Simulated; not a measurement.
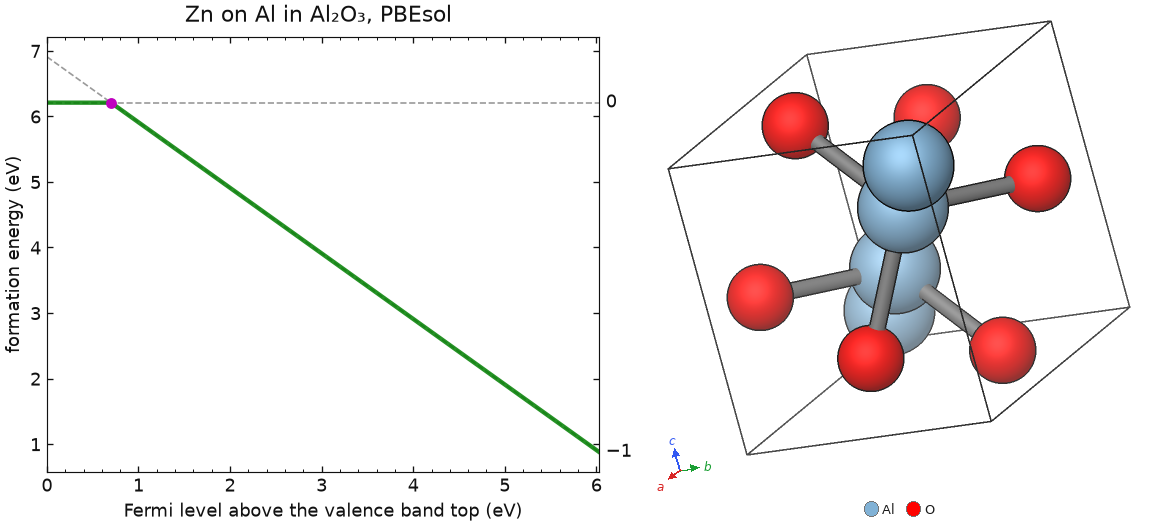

Figure. Formation energy of each charge state against the Fermi level for Zn on Al in Al₂O₃. The thick line follows the lowest charge state; the axis spans the host's computed gap. The cell is drawn beside the plot.

The stable charge changes at 0.70 eV (0/−1) above the valence band top. Of the charges run, the lowest is 0 at the valence band top, −1 at mid-gap and −1 at the conduction band bottom, 6.03 eV higher. With the Fermi level at mid-gap the formation energy is 3.9 eV against the elements' standard states.

Method: plane-wave DFT with PAW datasets, no spin-orbit coupling: charge states of a defect in a supercell, each relaxed, energies with the Fermi level at the host's valence band top, point-charge and alignment terms added, levels over that top; states with a carrier in a band of the host get no energy and no level, and a charge is named only where none of them lies lower; host gap over the whole zone. Level: PBEsol.

- host atoms in supercell: 40
- wave cutoff: 420 eV
- k mesh: 2×2×2
- k shift: (0.5, 0.5, 0.5) (mesh steps)
- xc grid: 2
- gaussian smearing: 0.02 eV
- start displacement: 0 Å
- electrons started on: no chosen atoms
- host gap: 6.03 eV

Cell as given: a = 5.140 Å, b = 5.140 Å, c = 5.140 Å, α = 55.34°, β = 55.34°, γ = 55.34°; 10 atoms.

Limits of the calculation: no random start, atoms held to the supercell's symmetry; potential alignment in doubt; small supercell.

Wall times with 40 atoms in the input: PBEsol single point, 4 s; PBEsol relaxation (2 runs), 25 to 47 s each. They ran on 8 threads of Intel Xeon at 2.5 GHz (Skylake/Cascade Lake). Launch command: `dft run input.yaml --threads 8 --pin off --max-ram 16384MiB --backend cpu --events-out ev --progress --plain --runs-dir out`. The times give a sense of scale, and aren't a controlled comparison. The machines were shared, and the program was a development build.
